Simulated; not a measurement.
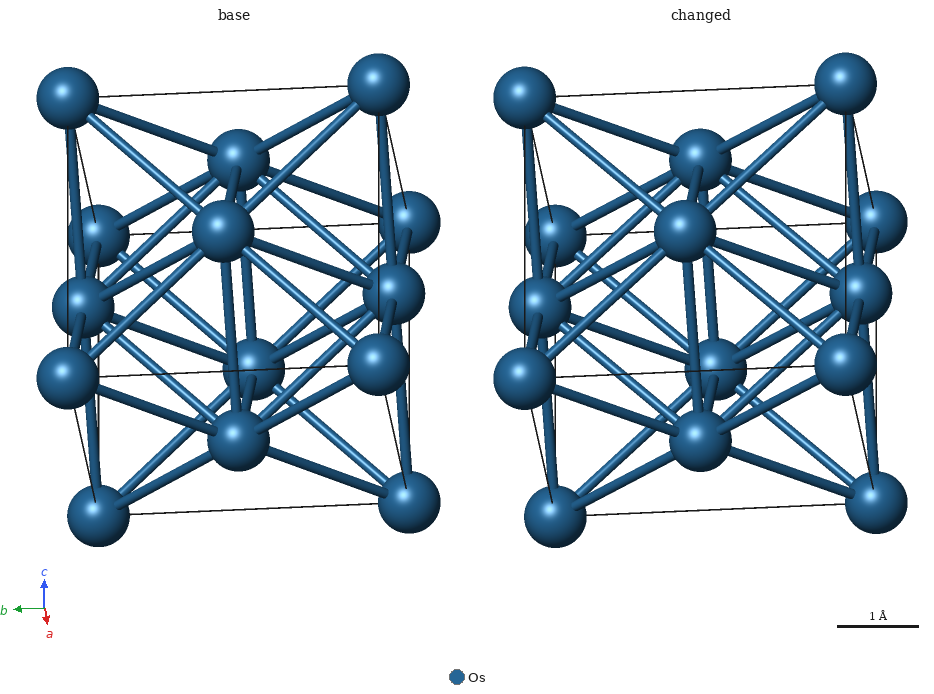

Left: a symmetric starting cell of Os. Right: the same structure after one change, at the same scale. The picture is a ball-and-stick view of the conventional cell (4 times the calculation's cell), seen from a free direction. Lengths and directions refer to the drawn axes.

The calculation used DFT PBE, scalar-relativistic, plane waves, PAW. (plane-wave cutoff 420 eV; k-point mesh 16 × 16 × 16; occupations gaussian; smearing width 0.1 eV; no spin polarisation)

**What distinguishes the right structure from the left one?**

The cell is strained by +3.3 % along b and +0.3 % across it (volume +3.9 %), the atoms keeping their fractional coordinates. No relaxation follows. The starting cell wasn't computed here and needn't be at equilibrium, so the pressure needn't be due to the change alone.

**What does the change do?**

The pressure is −21.4 GPa (not all of it need come from the change, since the unchanged cell can be under pressure at this level too). The principal stresses (compression positive) are −27.0 GPa along b and −18.6 GPa across it. All forces vanish by symmetry. Some distances before and after: Os–Os 2.751 → 2.759 to 2.800 Å. The space group (tolerance 0.01 Å) goes from Fm-3m (No. 225) to I4/mmm (No. 139).

Run time: the PBE single point behind this took 1.7 s on one thread (processor not recorded). Launch command: `dft run input.yaml --threads 1 --pin off --max-ram 1331MiB --backend cpu --events-out ev --progress --plain --runs-dir out`. The program was a development build.
